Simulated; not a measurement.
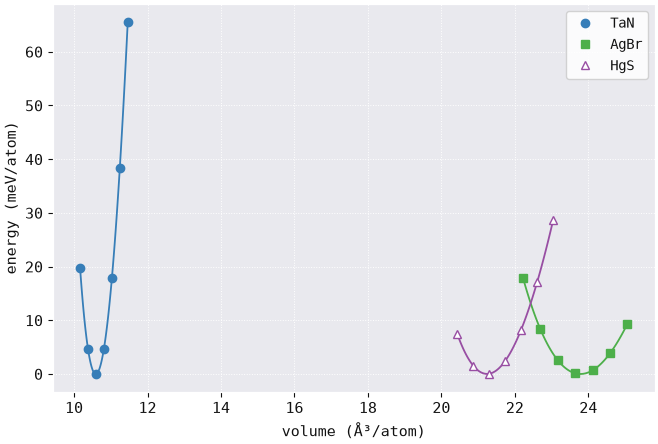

Method: plane-wave DFT, no spin polarisation; energies at scaled volumes of the given cell, shape and fractions fixed, counted from the fit's minimum, third-order Birch-Murnaghan fit. Level: BLYP with D3(BJ).

occupations Fermi–Dirac; smearing width 0.05 eV; potentials built-in PAW; wave cutoff 420 eV; density cutoff 1680 eV.

Figure. Energy against volume, with one curve for each compound, for AgBr, HgS and TaN (all in space group Fm-3m (No. 225)).

Settings that differ: TaN: k mesh 10×10×10; AgBr: k mesh 8×8×8; HgS: k mesh 8×8×8.

The fitted equilibrium volumes, smallest first, are TaN 10.592, HgS 21.244, AgBr 23.785 Å³/atom. The fitted bulk moduli, smallest first, are AgBr 48.5, HgS 71.1, TaN 339.8 GPa.

Caveats: the functional was run on potentials made for another functional; spin-orbit coupling left out, heavy elements (HgS).

Run times: 3 timed runs behind this (BLYP+D3(BJ) equation of state; inputs of 2 atoms) took 5.5 to 13 s of wall time each, on 2 threads of various Arm Neoverse processors. The hosts were shared, so the times are rough. The program was a development build.
